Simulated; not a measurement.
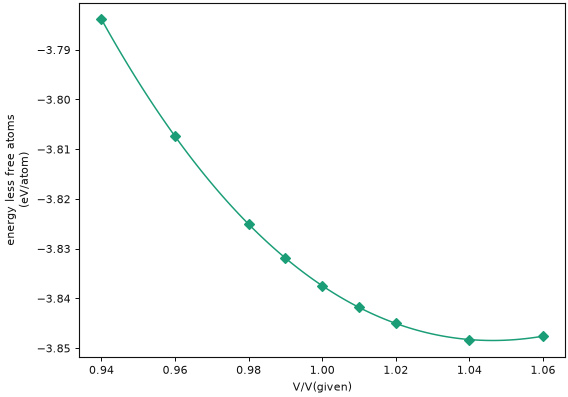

The plot gives the computed energy less free atoms against V/V(given) for Sb, space group P6_3/mmc (No. 194).

Starting cell:
```yaml
crystal:
  lattice:
    - [3.36900, 0.00000, 0.00000]
    - [-1.68450, 2.91764, 0.00000]
    - [0.00000, 0.00000, 5.33000]
  atoms:
    - { symbol: Sb, position: [0.33333, 0.66667, 0.25000] }
    - { symbol: Sb, position: [0.66667, 0.33333, 0.75000] }
```

Calculation: periodic Kohn-Sham DFT of a crystal at fixed atoms, scaled to the stated factor times the given cell; pressure positive in compression, energy less spherical unpolarised free atoms. Level: PBE.

method all-electron LAPW; relativity scalar; k mesh 12×12×7; occupations Fermi–Dirac; smearing width 0.05 eV; basis error target 0.5 (meV/atom); nucleus Gaussian.

V(given) is 26.20 Å³/atom.

From this curve and the settings, what does the calculation give for the pressure at the same points?

The pressure falls from 8.145 GPa at V/V(given) 0.94 to −0.775 GPa at 1.06, and changes sign near 1.05.

```json
{"V/V(given)": "0.94", "pressure (GPa)": "8.145"}
{"V/V(given)": "0.96", "pressure (GPa)": "6.273"}
{"V/V(given)": "0.98", "pressure (GPa)": "4.574"}
{"V/V(given)": "0.99", "pressure (GPa)": "3.784"}
{"V/V(given)": "1.00", "pressure (GPa)": "3.032"}
{"V/V(given)": "1.01", "pressure (GPa)": "2.315"}
{"V/V(given)": "1.02", "pressure (GPa)": "1.633"}
{"V/V(given)": "1.04", "pressure (GPa)": "0.367"}
{"V/V(given)": "1.06", "pressure (GPa)": "-0.775"}
```

Note: no spin-orbit coupling on heavy atoms; the atomic fractions, and in a volume scan the shape, are frozen while scaling, which makes layered, chain and framework solids too stiff.

Cost: 9 timed runs behind this (inputs of 2 atoms) needed 9.1 to 31 s of wall time each (median 16 s), on one thread of AMD EPYC 7R13 (Zen 3) or Intel Xeon 6975P-C (Granite Rapids). Launch command of the longest: `dft run input.yaml --threads 1 --pin off --max-ram 2048MiB --backend cpu --events-out ev --progress --plain --runs-dir out`. The hosts were shared, so the times are rough. The program was a development build.
